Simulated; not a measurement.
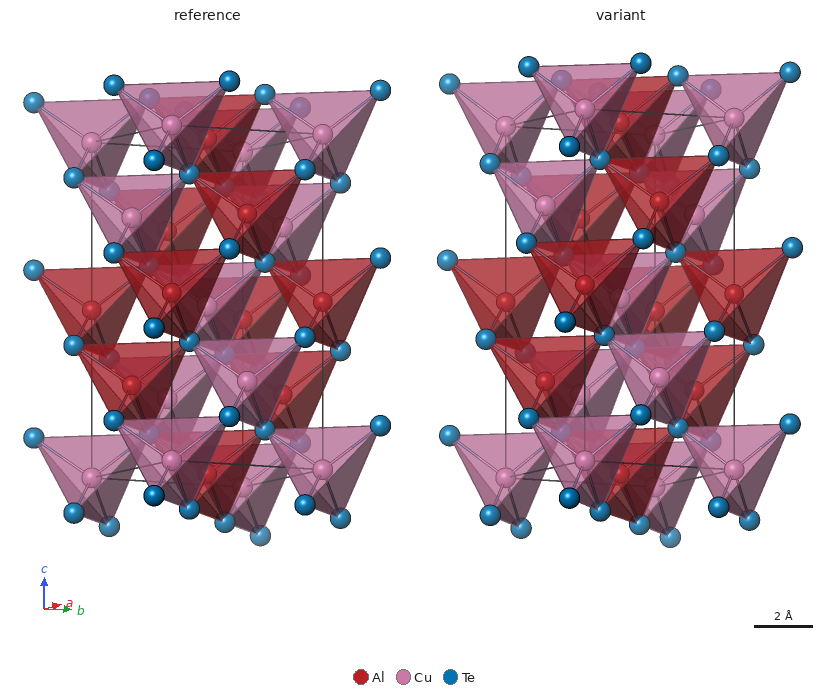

Left: crystalline AlCuTe2 (set up in I-42d) in its unrelaxed database cell. Right: the same structure after one change, at the same scale. The picture is a polyhedral view of the conventional cell (2 times the calculation's cell), seen from a free direction. Lengths and directions refer to the drawn axes.

All numbers below come from DFT PBE, scalar-relativistic, plane waves, PAW. Settings: plane-wave cutoff 420 eV; k-point mesh 6 × 6 × 6; occupations gaussian; smearing width 0.02 eV; no spin polarisation.

> Which change leads from the left to the right?

The cell is strained by +4.9 % along c and −1.1 % across it (volume +2.5 %) and the Te atoms are displaced by 0.08 Å relative to the cell. No relaxation follows.

> How do the computed properties respond?

Among the bonded contacts that change: Al–Te 2.577 → 2.648 Å, Cu–Te 2.577 → 2.553 Å. The space group stays I-42d (No. 122). Energy change: −14.5 meV per atom. Pressure: 4.0 GPa before, 2.1 GPa after. The principal stresses (compression positive) are 0.9 GPa along c and 2.6 GPa across it. The largest forces, 0.19 eV/Å, act on 4 Te atoms of the calculation's cell. The forces point straight back along the displacements (cosine −1.00).

Two timed runs behind this (PBE single point; inputs of 8 atoms) needed 34 s of wall time each, on one thread (processor not recorded). The program was a development build.
